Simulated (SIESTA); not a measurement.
**A series of single points on In2SbAs**

System: In2SbAs (R3m, 4 atoms in the cell).
Method: Kohn-Sham DFT of a periodic cell, PBEsol, PseudoDojo 0.4 standard, converted to PSML, no spin polarisation (SIESTA 5.4.2).

The 7 runs differ only in the geometry, by an even scaling of the cell at fixed fractional positions. The structure derives from a Materials Project entry.

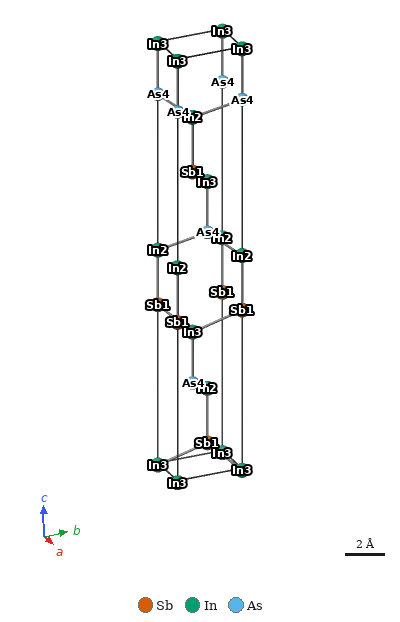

Figure 1. The structure of run 4 (ball-and-stick view of the cell 3 times as large as that of the calculation, set on its symmetry axes, seen slightly off an axis; atoms are numbered from 1 in the order of the input). An atom can appear more than once, as a periodic image.

### Input of run 4
```
SystemName                      In2SbAs
SystemLabel                     In2SbAs
NumberOfSpecies                 3
NumberOfAtoms                   4
%block ChemicalSpeciesLabel
  1  51 Sb
  2  49 In
  3  33 As
%endblock ChemicalSpeciesLabel

LatticeConstant                 1.0 Ang
%block LatticeVectors
     2.2698330372     1.3104887151     7.4013705548
    -2.2698330372     1.3104887151     7.4013705548
     0.0000000000    -2.6209774301     7.4013705548
%endblock LatticeVectors
AtomicCoordinatesFormat         Fractional
%block AtomicCoordinatesAndAtomicSpecies
     0.6246910000     0.6246910000     0.6246910000  1  Sb
     0.4951330000     0.4951330000     0.4951330000  2  In
     0.0049110000     0.0049110000     0.0049110000  2  In
     0.1252650000     0.1252650000     0.1252650000  3  As
%endblock AtomicCoordinatesAndAtomicSpecies

%block kgrid.MonkhorstPack
    7   0   0  0.0
    0   7   0  0.0
    0   0   7  0.0
%endblock kgrid.MonkhorstPack
XC.Functional                   GGA
XC.Authors                      PBEsol
PAO.BasisSize                   DZP
PAO.EnergyShift                 0.003 Ry
Mesh.Cutoff                     500 Ry
OccupationFunction              FD
ElectronicTemperature           0.05 eV
MaxSCFIterations                120
SCF.MustConverge                false
SCF.Mixer.Method                Pulay
SCF.Mixer.Weight                0.25
SCF.Mixer.History               8
SCF.DM.Tolerance                5.0e-05
SCF.H.Tolerance                 1.0e-03 eV
WriteForces                     true
Charge.Mulliken                 end
Charge.Hirshfeld                end
Charge.Voronoi                  end
SaveRho                         true
SaveElectrostaticPotential      true
%block PAO.Basis
  Sb 4
  n=5 0 2
    5.972 0.000
  n=5 1 2
    7.842 0.000
  n=4 2 2
    3.490 0.000
  n=5 2 1
    7.842
  In 4
  n=5 0 2
    6.955 0.000
  n=5 1 2
    9.500 0.000
  n=4 2 2
    4.114 0.000
  n=5 2 1
    9.500
  As 4
  n=4 0 2
    5.501 0.000
  n=4 1 2
    7.312 0.000
  n=3 2 2
    2.890 0.000
  n=4 2 1
    7.312
%endblock PAO.Basis
```

Command:
```bash
siesta In2SbAs.fdf > In2SbAs.out 2>&1
```

Run 5 has the same physical settings and fractional positions; its lattice vectors (Å) are:
```
   2.284865    1.319168    7.450388
  -2.284865    1.319168    7.450388
   0.000000   -2.638335    7.450388
```

### Results, with one run withheld

| run | volume per atom (Å³) | free energy per atom, from the lowest run given (meV) | pressure (GPa) |
| --- | --- | --- | --- |
| 1 | 31.043 | 0.94 | 0.76 |
| 2 | 31.703 | 0.00 | −0.28 |
| 3 | 32.364 | 3.17 | −1.22 |
| 4 | 33.024 | 9.90 | −2.02 |
| 5 | 33.685 | ? | ? |
| 6 | 34.345 | 33.19 | −3.40 |
| 7 | 35.006 | 48.45 | −3.97 |

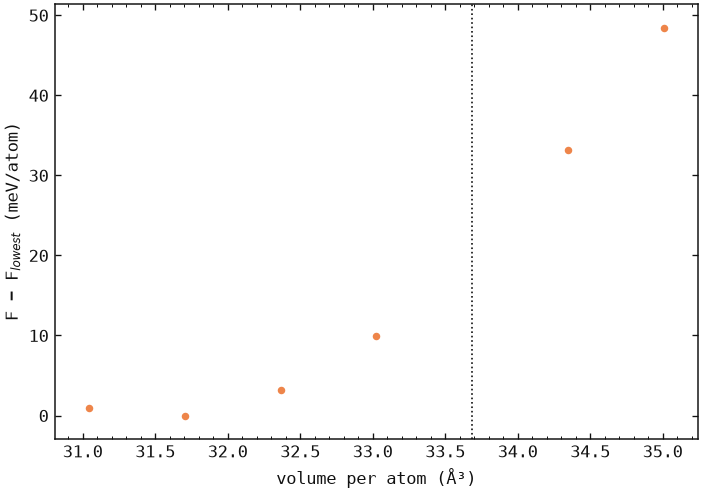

Figure 2. Free energy per atom of the runs given; the dotted line marks run 5.

Estimate the energy of run 5 from the others.

A cubic polynomial in V^(−2/3) (the Birch–Murnaghan form), fitted to the 6 runs given, misses them by at most 0.12 meV per atom. With x = V^(−2/3) − 0.09746 Å⁻², it reads F = 8.0756 − 5972.8 x + 1.0536e+06 x² + 7.6579e+06 x³ (meV per atom). At run 5 it gives 20.15 meV per atom, and the run itself gives 20.48. The slope of the fit gives a pressure −dF/dV of −2.81 GPa there, and the run prints −2.75 GPa. The two needn't agree exactly: the fit is approximate, and the printed stress carries an error of its own. The fit has its minimum at 31.523 Å³ per atom, where V d²F/dV² gives 50.7 GPa. Cell shape and fractional positions are held, so this is the stiffness under even scaling; the relaxed bulk modulus wasn't computed.

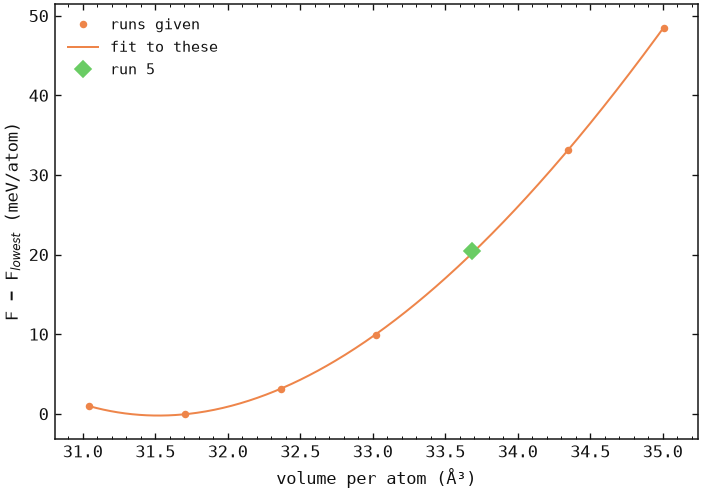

Figure 3. The fit and the withheld run.

### Some lines of the output (run 5)
```
[...]
outcell: Cell volume (Ang**3)        :    134.7382
stepf: Fermi-Dirac step function
siesta: Etot    =     -8959.520451
siesta: FreeEng =     -8959.521891
        iscf     Eharris(eV)        E_KS(eV)     FreeEng(eV)     dDmax    Ef(eV) dHmax(eV)
siesta: E_KS(eV) =            -8960.0568
siesta: E_KS - E_eggbox =     -8960.0568
siesta: Etot    =     -8960.056777
siesta: FreeEng =     -8960.059141
siesta:         Fermi =      -4.605025
siesta: Cell volume =        134.738208 Ang**3
    Orbital volume contribution        =           5.944978 eV
```

Notes: Points of doubt noted for this run: mulliken charges of long orbitals. With a small basis of atomic orbitals these values can differ much from converged plane-wave results.

Cost: 7 timed runs behind this (PBEsol single point; inputs of 4 atoms) took 4.5 to 5.1 min of wall time each (median 4.7 min), on one thread of Arm Neoverse V1. The hosts were shared with other jobs, which can slow a run.
